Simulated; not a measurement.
W15S28 (charge +2): single-point calculation (part 1 of 2)

System: W15S28 (defect cell, 43 atoms in the cell, total charge +2).
Method: DFT, PBE, dispersion d3bj, plane waves, PAW, no spin polarisation.

The structure derives from a Materials Project entry. Figures and captions count atoms from 1; the log counts them from 0 in places.

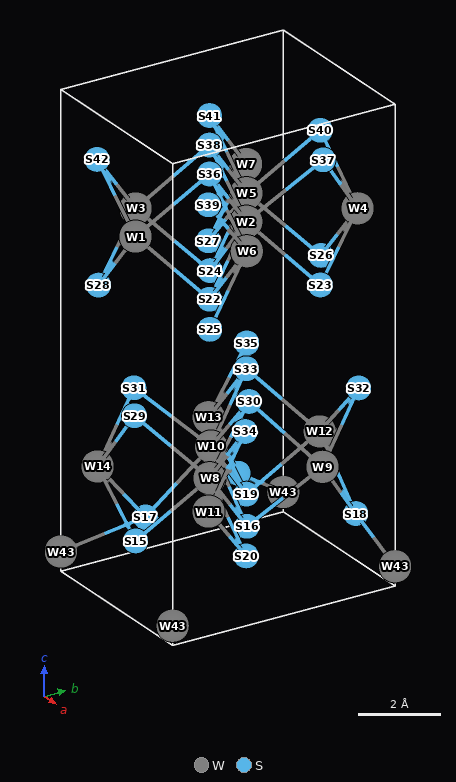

Figure 1. The structure (ball-and-stick view of the cell of the calculation, seen slightly off an axis; atoms are numbered from 1 in the order of the input). An atom can appear more than once, as a periodic image.

Summary

```json
{"quantity": "outcome", "value": "converged"}
{"quantity": "electrons treated", "value": "376"}
{"quantity": "free energy", "value": "−181102.5822 eV"}
{"quantity": "Fermi energy", "value": "12.968 eV"}
{"quantity": "gap on the k-point mesh", "value": "0.17 eV"}
{"quantity": "largest force (length of the vector)", "value": "0.191 eV/Å"}
{"quantity": "hardware", "value": "4 threads of Intel Xeon @ 2.50GHz (Skylake/Cascade Lake), 32 GiB of memory available, shared host"}
{"quantity": "wall time", "value": "31 s (CPU time 1.7 min)"}
{"quantity": "peak memory", "value": "3 GiB"}
```

Notes

Settings chosen away from the usual ones: kpoints.mp_grid.shift set to [0.5, 0.5, 0.5] (from [0.0, 0.0, 0.0]); accuracy set to high; basis.ecutwfc removed. Warnings of the run: the k-point mesh lowers the symmetry that the run can use. The cell is charged and computed with a neutralising background, so its energy and pressure depend on the cell and aren't those of a real crystal. Spin–orbit coupling is left out, which matters for W.

Input
```yaml
crystal:
  lattice:
    - [-1.5770488198, -8.1945860457, 0.0]
    - [7.885244099, 2.7315286819, 0.0]
    - [0.0, 0.0, 12.1424799523]
  atoms:
    - { symbol: W, position: [0.4771503364, 0.0957844466, 0.756466462] }
    - { symbol: W, position: [0.6186341101, 0.5228496636, 0.756466462] }
    - { symbol: W, position: [0.1915542926, 0.2398057031, 0.7530027318] }
    - { symbol: W, position: [0.7601942969, 0.9517485895, 0.7530027318] }
    - { symbol: W, position: [0.3333333333, 0.6666666667, 0.7539546806] }
    - { symbol: W, position: [0.9042155534, 0.3813658899, 0.756466462] }
    - { symbol: W, position: [0.0482514105, 0.8084457074, 0.7530027318] }
    - { symbol: W, position: [0.6666666667, 0.3333333333, 0.2547022313] }
    - { symbol: W, position: [0.8144731972, 0.7667392814, 0.2475733257] }
    - { symbol: W, position: [0.3846983009, 0.4816877686, 0.2587745711] }
    - { symbol: W, position: [0.9522660842, 0.1855268028, 0.2475733257] }
    - { symbol: W, position: [0.5183122314, 0.9030105323, 0.2587745711] }
    - { symbol: W, position: [0.0969894677, 0.6153016991, 0.2587745711] }
    - { symbol: W, position: [0.2332607186, 0.0477339158, 0.2475733257] }
    - { symbol: S, position: [0.4755951973, 0.0966879167, 0.1242354395] }
    - { symbol: S, position: [0.6210927193, 0.5244048027, 0.1242354395] }
    - { symbol: S, position: [0.2246602958, 0.2670610296, 0.1145178643] }
    - { symbol: S, position: [0.7329389704, 0.9575992662, 0.1145178643] }
    - { symbol: S, position: [0.3333333333, 0.6666666667, 0.1292597382] }
    - { symbol: S, position: [0.9033120833, 0.3789072807, 0.1242354395] }
    - { symbol: S, position: [0.0424007338, 0.7753397042, 0.1145178643] }
    - { symbol: S, position: [0.6666666667, 0.3333333333, 0.6261686222] }
    - { symbol: S, position: [0.8084516341, 0.760035599, 0.6250040142] }
    - { symbol: S, position: [0.3838390619, 0.4774467615, 0.6243145838] }
    - { symbol: S, position: [0.9515839649, 0.1915483659, 0.6250040142] }
    - { symbol: S, position: [0.5225532385, 0.9063923004, 0.6243145838] }
    - { symbol: S, position: [0.0936076996, 0.6161609381, 0.6243145838] }
    - { symbol: S, position: [0.239964401, 0.0484160351, 0.6250040142] }
    - { symbol: S, position: [0.4689864483, 0.0952243496, 0.3833249886] }
    - { symbol: S, position: [0.6262379012, 0.5310135517, 0.3833249886] }
    - { symbol: S, position: [0.187661324, 0.2339998578, 0.3808436126] }
    - { symbol: S, position: [0.7660001422, 0.9536614662, 0.3808436126] }
    - { symbol: S, position: [0.3333333333, 0.6666666667, 0.3895152015] }
    - { symbol: S, position: [0.9047756504, 0.3737620988, 0.3833249886] }
    - { symbol: S, position: [0.0463385338, 0.812338676, 0.3808436126] }
    - { symbol: S, position: [0.6666666667, 0.3333333333, 0.8861767572] }
    - { symbol: S, position: [0.815867863, 0.7691741935, 0.8847096182] }
    - { symbol: S, position: [0.3802305638, 0.4768508353, 0.8844285763] }
    - { symbol: S, position: [0.9533063305, 0.184132137, 0.8847096182] }
    - { symbol: S, position: [0.5231491647, 0.9033797285, 0.8844285763] }
    - { symbol: S, position: [0.0966202715, 0.6197694362, 0.8844285763] }
    - { symbol: S, position: [0.2308258065, 0.0466936695, 0.8847096182] }
    - { symbol: W, position: [0.0, 0.0, 0.040943097] }
  host:
    lattice:
      - [3.1540976396, 0.0, 0.0]
      - [-1.5770488198, 2.7315286819, 0.0]
      - [0.0, 0.0, 12.1424799523]
    atoms:
      - { symbol: W, position: [0.3333333333, 0.6666666667, 0.7500135161] }
      - { symbol: W, position: [0.6666666667, 0.3333333333, 0.2499864839] }
      - { symbol: S, position: [0.3333333333, 0.6666666667, 0.1203027779] }
      - { symbol: S, position: [0.6666666667, 0.3333333333, 0.6203295902] }
      - { symbol: S, position: [0.3333333333, 0.6666666667, 0.3796704098] }
      - { symbol: S, position: [0.6666666667, 0.3333333333, 0.8796972221] }
total_charge: 2
basis:
  xc_grid: 2
kpoints:
  mp_grid: { grid: [2, 2, 2], shift: [0.5, 0.5, 0.5] }
hamiltonian:
  xc: pbe
  dispersion: d3bj
scf:
  occupations: { method: gaussian, width: 0.01 }
output:
  forces: true
  eigenvalues: true
accuracy: high
```

Run as:
```bash
dft run input.yaml --threads 4 --pin off --max-ram 10240MiB --backend cpu --events-out ev --progress --plain --runs-dir out
```

Log
```
Warning: crystal.symmetry: narrowed to the stabiliser of the k-point mesh — unitary ops 3 → 1; excluded 2 operations that carry a point of the 2×2×2 mesh (shift [0.5, 0.5, 0.5]) off the mesh (the run samples exactly the mesh kpoints.mp_grid names, as under crystal.symmetry.detect: false, and its converged state has the mesh's symmetry, not the crystal's; ε∞, the Born charges and the force constants of a linear response (`dielectric:` by the response, `phonons.method: dfpt`) are averaged over those of the crystal's operations that the state keeps within a tolerance, where `mesh_tensors`, `unaveraged_element` or `gamma_mean_max_change_ev_ang2` stands beside them; a row that `dielectric.field_direction` solves alone is averaged likewise, with nothing beside; a Γ-centred mesh of equal divisions is mapped onto itself by every operation and keeps the whole group, as does a half-shifted one under kpoints.further_shifts: images)
Engine: dft, x86_64-unknown-linux-gnu
Pseudopotentials: kind: paw
Pseudopotential: W, paw, valence charge 14, recommended cutoff 420 eV (normal), W.paw
Pseudopotential: S, paw, valence charge 6, recommended cutoff 420 eV (normal), S.paw
Functional definition: PBE
  parameter kappa = 0.804
  parameter beta = 0.06672455060314922
  exchange = pbe_x(kappa = kappa, mu = beta*pi^2/3)
  correlation = pbe_c(beta = beta)
Crystal: 43 atoms, lattice volume = 732.295 Å³
Basis set: ecut = 420 eV, 14321 PW (Γ), exchange–correlation on 128×128×192 points (8 copies of the dense FFT grid, shifted against one another)
Bands: 231, of which v1, the nominal top of the filled ones, is band 188 counted from 1 (187 counted from 0)
Symmetry: 1 space group operations
k-points: 4 of 8 (time reversal used)
Non-local potential: W, projectors of the file, l = 0: 3, l = 1: 2, l = 2: 2, l = 3: 1
Non-local potential: S, projectors of the file, l = 0: 2, l = 1: 2, l = 2: 2
PAW form: soft (Blöchl's): semilocal exchange-correlation on the pseudo side does not see the compensation charge
PAW one-centre angular grid: W, 590 points (default); XC on 64 Gauss nodes
PAW one-centre angular grid: S, 110 points (default); XC on 64 Gauss nodes
Initial density: superposition of atomic densities (neutral atoms scaled as one to the charged cell's electrons: chi_scale 0, normalization atom), corrected by the library's trained network
Initial wavefunctions: pseudopotential atomic-orbital guess
Functional: x = pbe(κ = 0.804, μ = 0.2195149727645171), c = pbe(β = 0.06672455060314922)
SCF iter   1: F=—  HF=-181103.635097 eV  |F-HF|=—  |Δ(HF+E_count)|=         —  Δρ=1.79e-2  dr2=7.52e0  ethr=1.77e-3  ⟨swp⟩=6.0  Hψ=3755  notcnv=0  defer=8
preconditioner: auto → Resta (q_TF=auto, 2.441 Å⁻¹)  ε∞=8.3  [insulator: Δε(μ)=0.204 eV  Ē_g=8.150 eV  σ=0.010 eV  W_gap=1.00  n_scr=182 (ndim 8)  ℏωp=22.0 eV  f_vac=0.010  D(μ)=0.00/eV (n_scr^D=0)  ε∞_Penn≈8.3]
SCF iter   2: F=—  HF=-181102.768533 eV  |F-HF|=—  |Δ(HF+E_count)|=   8.67e-1  Δρ=7.86e-3  dr2=1.49e0  ethr=1.77e-3  ⟨swp⟩=2.0  Hψ=1083  notcnv=0  defer=153
SCF iter   3: F=—  HF=-181102.582559 eV  |F-HF|=—  |Δ(HF+E_count)|=   1.86e-1  Δρ=1.19e-3  dr2=1.45e-2  ethr=3.97e-4  ⟨swp⟩=2.8  Hψ=1151  notcnv=0  defer=153
SCF iter   4: F=—  HF=-181102.582999 eV  |F-HF|=—  |Δ(HF+E_count)|=   4.40e-4  Δρ=2.07e-4  dr2=8.55e-4  ethr=3.86e-6  ⟨swp⟩=2.2  Hψ=1372  notcnv=0  defer=101
automatic band count: iteration 4 solves 218 bands in place of 231: the levels show a gap, and the empty bands left out lie too high to hold charge; the band table lists the bands solved (type scf.n_extra_bands for more)
SCF iter   5: F=—  HF=-181102.583289 eV  |F-HF|=—  |Δ(HF+E_count)|=   2.90e-4  Δρ=8.01e-5  dr2=8.24e-5  ethr=2.27e-7  ⟨swp⟩=2.0  Hψ=1283  notcnv=0  defer=101
SCF iter   6: F=—  HF=-181102.582169 eV  |F-HF|=—  |Δ(HF+E_count)|=   1.12e-3  Δρ=2.17e-5  dr2=5.22e-6  ethr=2.19e-8  ⟨swp⟩=2.0  Hψ=1321  notcnv=0  defer=101
SCF iter   7: F=—  HF=-181102.582175 eV  |F-HF|=—  |Δ(HF+E_count)|=   6.78e-6  Δρ=6.03e-6  dr2=3.03e-7  ethr=1.39e-9  ⟨swp⟩=2.0  Hψ=1283  notcnv=0  defer=101
SCF iter   8: F=-181102.582176 eV  HF=-181102.582176 eV  |F-HF|=1.15e-8  |Δ(HF+E_count)|=   5.54e-7  Δρ=1.91e-6  dr2=2.85e-8  ethr=2.66e-11  ⟨swp⟩=13.0  Hψ=4344  notcnv=0
SCF 1 converged in 8 iterations: F = -181102.582176 eV  dr2 = 2.85e-8
  greatest PAW one-centre occupation: 1.000 electrons in one spin orbital (limit 2), on the W atom at site 7 (counted from 0), in its partial waves of l = 0
SCF converged after 8 iterations
Free energy (F): -181102.582176 eV
Harris-Foulkes:  -181102.582176 eV  (|F-HF|=1.15e-8)
Internal energy: -181102.582176 eV  (E = F + TS)
E sigma→0 (E₀):  -181102.582176 eV
Fermi energy:    12.967795 eV
--- Per-component energies (eV) ---
  E_band       = -2541.951486
  E_kinetic    = 9765.693130
  E_local      = -23920.828961  (includes V_loc(G=0)·N_el)
  E_nonlocal   = 801.691380
  E_hartree    = 9429.887676
  E_xc         = -6723.052650
  E_vxc        = -6032.135484  (∫ρ·V_xc dr)
  E_paw        = -145245.689837  (= ΣΔE_a)
  E_vpaw       = -2016.139389  (= ΣTr[D̂ρ^β])
  E_aug_tail   = -0.000905  (compensation charges beyond the density's cutoff)
  E_ewald      = -25190.889957
  E_disp       = -19.392053  (pairwise vdW)
  E_smearing   = -0.000000  (= −TS)
  E_closure    = 0.000000  (closes the sum)
  E_deformation_potential = 37.615432  (in the stress; not in F)
  Σ components = -181102.582176   (vs F -181102.582176, Δ=0.00e0)
--- Forces (eV/Å), atoms counted from 1 ---
  atom   1  W     -0.02576569     0.01084421     0.02148240
  atom   2  W     -0.02578135    -0.02370321     0.00629730
  atom   3  W     -0.02512668    -0.05759758    -0.00502718
  atom   4  W     -0.03116164     0.01566733     0.02218020
  atom   5  W     -0.00516236    -0.01252866     0.03363886
  atom   6  W     -0.00085571    -0.00382033     0.02247581
  atom   7  W     -0.04181444    -0.01798366     0.03727132
  atom   8  W     -0.00789764     0.05824881    -0.10149048
  atom   9  W      0.00722994     0.18304950    -0.00750493
  atom  10  W      0.10101586    -0.02569382     0.04299254
  atom  11  W     -0.01750630    -0.11705463     0.01462616
  atom  12  W      0.02188099     0.03173410     0.01068665
  atom  13  W      0.00074451    -0.02121458     0.05945201
  atom  14  W     -0.05971539    -0.02995008    -0.10384351
  atom  15  S     -0.06022359     0.00393471     0.03426983
  atom  16  S      0.00377427    -0.01939565     0.03545302
  atom  17  S      0.13205375     0.09631251    -0.01851249
  atom  18  S     -0.08160296     0.06211982    -0.03097331
  atom  19  S      0.00218608     0.00143003    -0.05691171
  atom  20  S     -0.00547187    -0.03959591     0.05150921
  atom  21  S     -0.01135039    -0.15627598    -0.02054030
  atom  22  S      0.00637489     0.00596938     0.01265391
  atom  23  S      0.01315815     0.00579180     0.00028316
  atom  24  S      0.01498303     0.00784413    -0.00968988
  atom  25  S      0.00984232    -0.00382219     0.02852122
  atom  26  S      0.00597328     0.02183993    -0.01397813
  atom  27  S      0.00589226     0.00066911    -0.01150911
  atom  28  S      0.00653259     0.00867978    -0.00314350
  atom  29  S     -0.01948764    -0.04599261     0.05528391
  atom  30  S      0.00771261    -0.00261396     0.02705344
  atom  31  S      0.01458587     0.01069511     0.00189894
  atom  32  S     -0.00273720    -0.01361386     0.02515454
  atom  33  S     -0.01335257     0.02078385     0.05619844
  atom  34  S      0.03077576     0.01144623    -0.01867596
  atom  35  S     -0.01586846    -0.02058877     0.04050416
  atom  36  S      0.01669333     0.00013224     0.00946165
  atom  37  S      0.01083109    -0.00081491     0.01003806
  atom  38  S      0.01791806     0.01446379    -0.02673141
  atom  39  S     -0.02626654    -0.02851053     0.03266783
  atom  40  S     -0.00306468    -0.00413107    -0.03633595
  atom  41  S      0.00774529     0.00207393    -0.04256275
  atom  42  S      0.04703109    -0.01283816    -0.01277384
  atom  43  W     -0.00472730     0.08400577    -0.17186136
  max |Σ_I F_I| component: 1.12e-5 eV/Å
--- Band table (eV) ---
```
